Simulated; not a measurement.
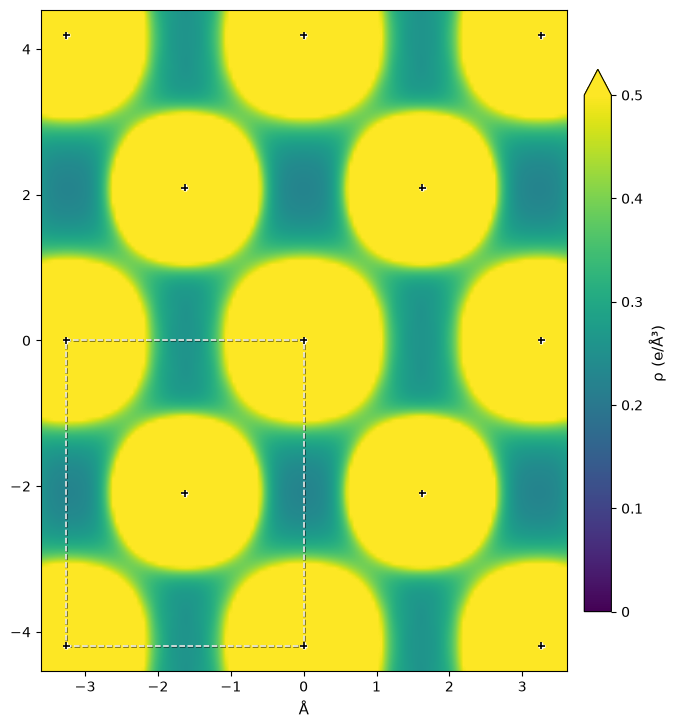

The valence electron density on a plane through atoms (crosses mark nuclei in the plane).

Level of theory: Kohn-Sham DFT of a periodic cell, r2SCAN, built-in PAW.

Candidates:
A. NbRu, a = 2.96 Å, b = 2.96 Å, c = 3.26 Å, α = 90.00°, β = 90.00°, γ = 90.00°. Space group P4/mmm; computed pressure about 30 GPa in this cell.
B. Al2Cu, a = 4.09 Å, b = 4.09 Å, c = 2.85 Å, α = 90.00°, β = 90.00°, γ = 90.00°. Space group P4/mmm; a cell that goes back to a database of computed crystals (as listed there, or changed since), not necessarily the ambient phase.

> Which candidate gave the map?

Candidate A: NbRu on the (110) plane of the conventional cell, which holds Ru and Nb. Nb–Ru (2.65 Å): ρ at the midpoint is about 0.4 e/Å³.

Of two timed runs behind this (r2SCAN cell relaxation), the shorter took 9.6 s of wall time and the longer 12 s, on 2 threads of Intel Xeon 6975P-C (Granite Rapids) or Intel Xeon Platinum 8488C (Sapphire Rapids). Shared hosts; development build.
